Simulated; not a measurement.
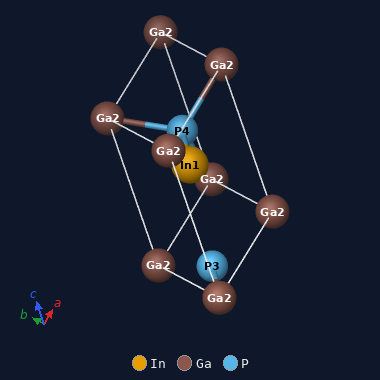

The system is InGaP2 (R3m, No. 160; 4 atoms in the cell); the picture shows the reference structure. The energy is mapped over the lattice constants a and c of the conventional cell. Coordinates scanned: (1) lattice constant a (and b); (2) lattice constant c. Nothing is relaxed (fractional coordinates fixed). The grid has 7 × 7 points. All energies are given in meV/atom relative to the lowest grid point. The band gap closes in part of the range. Computed with an electronic-structure code, DFT PBEsol, scalar-relativistic, plane waves, PAW. Settings: cutoff 420 eV, k-mesh 9×9×9, gaussian smearing 0.05 eV, no spin polarisation.

Its coordinates:

```
CELL_PARAMETERS angstrom
1.99964 1.15449 6.56245
-1.99964 1.15449 6.56245
0.00000 -2.30898 6.56245
ATOMIC_POSITIONS crystal
In 0.50072 0.50072 0.50072
Ga 0.00006 0.00006 0.00006
P 0.11936 0.11936 0.11936
P 0.62986 0.62986 0.62986
```

Range: lattice constant a (and b) from 3.719 to 4.279 Å; lattice constant c from 18.703 to 20.672 Å.

Predict the map.

Answer. The lowest grid point is at lattice constant a (and b) = 3.999 Å, lattice constant c = 19.687 Å. It is the only kind of minimum in the scanned range. The highest grid point, lattice constant a (and b) = 3.719 Å, lattice constant c = 18.703 Å, lies 244 meV/atom above the lowest. Round the minimum the valley is somewhat tilted: raising lattice constant a (and b) shifts the best value of lattice constant c downwards (coupling k₁₂/√(k₁₁k₂₂) about 0.2).

```csv
"lattice constant c ↓, lattice constant a (and b) →",3.719,3.813,3.906,3.999,4.093,4.186,4.279
20.672,170,81,36,28,48,92,153
20.344,165,72,24,13,32,74,133
20.015,165,68,17,3,20,60,119
19.687,172,71,16,0,14,52,109
19.359,187,81,23,4,15,52,107
19.031,210,100,38,16,25,59,112
18.703,244,129,64,38,44,76,127
```

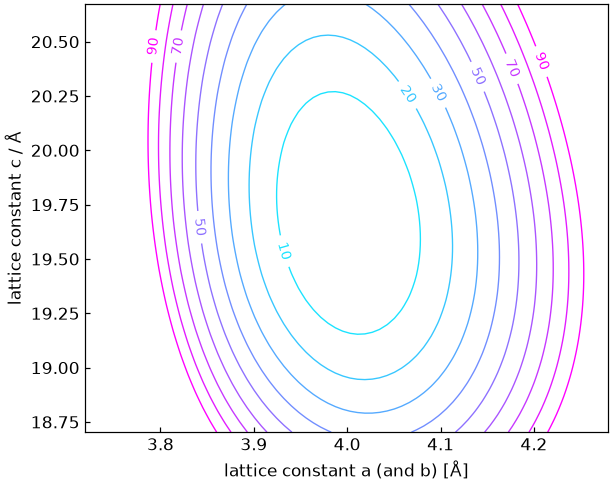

In the figure: contour lines labelled in meV/atom (none above 90). Between grid points the surface is interpolated.

Each point was launched as `dft run input.yaml --threads 1 --pin off --max-ram 2048MiB --backend cpu --events-out ev --progress --plain --runs-dir out`. The whole map (49 points run) took 5.3 min on 1 thread of AMD EPYC 9R45 96-Core Processor (Zen 5) (shared host).

PAW datasets: the set soft_1.
